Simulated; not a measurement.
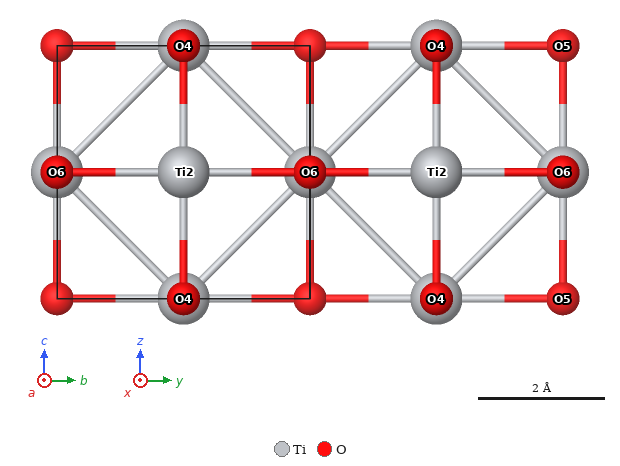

A scan of solid TiO (Pm-3m): the ratio of the cell's length along z to its lengths across, counted as 1 for the reference, is changed at fixed volume (a tetragonal or Bain path), with the atoms kept at their fractional coordinates. x, y and z are the Cartesian axes of the input. The picture shows the reference cell. A ball-and-stick model of the cell of the calculation, repeated 1 × 2 × 1 with one cell outlined, seen along the a axis.

Method: DFT PBEsol, scalar-relativistic, plane waves, PAW. Set-up: plane-wave cutoff 420 eV; k-point mesh 14 × 14 × 14; occupations gaussian; smearing width 0.15 eV; no spin polarisation. Energies (free energies at the smearing named) are counted from the relaxed crystal.

Input
```yaml
crystal:
  lattice:
    - [4.0335084229, 0.0, 0.0]
    - [0.0, 4.0335084229, 0.0]
    - [0.0, 0.0, 4.0335084229]
  atoms:
    - { symbol: Ti, position: [0.5, 0.5, 0.0] }
    - { symbol: Ti, position: [0.0, 0.5, 0.5] }
    - { symbol: Ti, position: [0.5, 0.0, 0.5] }
    - { symbol: O, position: [0.0, 0.5, 0.0] }
    - { symbol: O, position: [0.5, 0.0, 0.0] }
    - { symbol: O, position: [0.0, 0.0, 0.5] }
basis:
  ecutwfc: 420
kpoints:
  mp_grid: { grid: [14, 14, 14] }
hamiltonian:
  xc: pbesol
scf:
  occupations: { method: gaussian, width: 0.15 }
output:
  forces: true
  stress: true
  eigenvalues: true
```

Run as
```bash
dft run input.yaml --threads 1 --pin off --max-ram 2560MiB --backend cpu --events-out ev --progress --plain --runs-dir out
```

Question: Give the energy at each point (the relative ratio: 0.650, 0.707, 0.780, 0.850, 0.920, 1.000, 1.100, 1.200, 1.300, 1.414).

Answer:
| axial ratio over its reference value | E − E(ref) (meV/atom) |
| --- | --- |
| 0.650 | 2543 |
| 0.707 | 1413 |
| 0.780 | 575 |
| 0.850 | 185 |
| 0.920 | 32 |
| 1.000 | 0 |
| 1.100 | 40 |
| 1.200 | 177 |
| 1.300 | 400 |
| 1.414 | 735 |

Of the computed points the lowest is at the relative ratio 1.00, 0 meV/atom. The distortion takes the space group from Pm-3m to P4/mmm. At the relative ratio 1.414 the cell of the drawing goes a 4.034 → 3.594 Å, b 4.034 → 3.594 Å, c 4.034 → 5.081 Å.

As a plot:

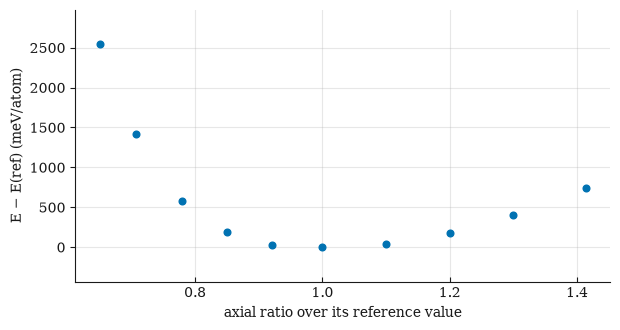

Timing: 10 of the runs behind this (PBEsol single point; inputs of 6 atoms) needed 23 to 83 s of wall time each (median 58 s), on one thread of Intel Xeon at 2.5 GHz (Skylake/Cascade Lake). The hosts were shared with other jobs. The program was a development build.
